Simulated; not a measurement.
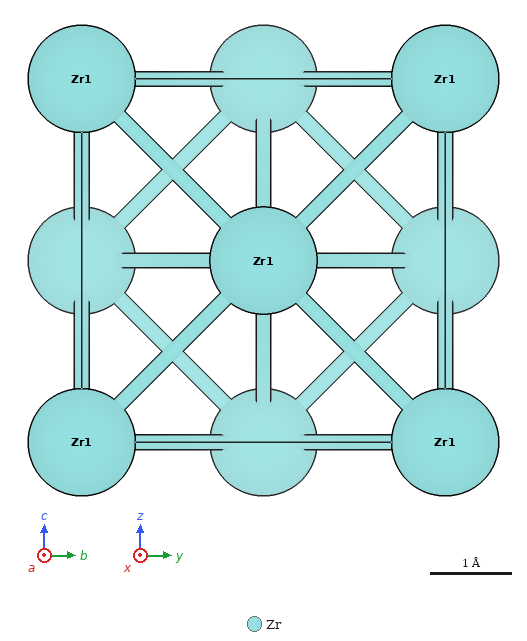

Energy scan for a crystal of Zr (Fm-3m), in which the cell is strained along y alone, with the atoms kept at their fractional coordinates. x, y and z are the Cartesian axes of the input. The picture shows the reference cell. A ball-and-stick model of the conventional cell (4 times the calculation's cell), seen along the a axis. Lengths and directions refer to the drawn axes.

Theory: DFT PBE, scalar-relativistic, plane waves, PAW. (plane-wave cutoff 420 eV; k-point mesh 18 × 18 × 18; occupations gaussian; smearing width 0.15 eV; no spin polarisation). Energies (free energies at the smearing named) are counted from the cell as listed in its source, which wasn't relaxed.

```xyz
1
Lattice="0.0000 2.2550 2.2550 2.2550 0.0000 2.2550 2.2550 2.2550 0.0000" Properties=species:S:1:pos:R:3 pbc="T T T"
Zr    0.0000    0.0000    0.0000
```

### Give the energy at each point (the strain: −0.060, −0.045, −0.030, 0.000, 0.015, 0.045, 0.060).

```
strain  energy change (meV/atom)
−0.060                      40.7
−0.045                      24.4
−0.030                      12.3
 0.000                       0.0
 0.015                      −0.4
 0.045                       9.4
 0.060                      19.1
```

Of the computed points the lowest is at the strain 0.015, −0.4 meV/atom. At the ends of the scan the energy is 40.7 meV/atom (−0.06) and 19.1 meV/atom (0.06). The unrelaxed reference is under a pressure of 1.1 GPa, which tilts the curve. The distortion takes the space group from Fm-3m to I4/mmm. At the strain −0.06 the cell of the drawing goes b 4.510 → 4.239 Å.

The computed profile:

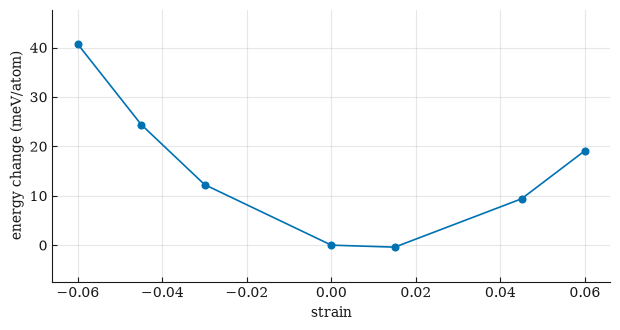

Time and hardware: 7 of the runs behind this (PBE single point) needed 2 to 4.4 s of wall time each (median 4.3 s), on one thread (processor not recorded). The program was a development build.
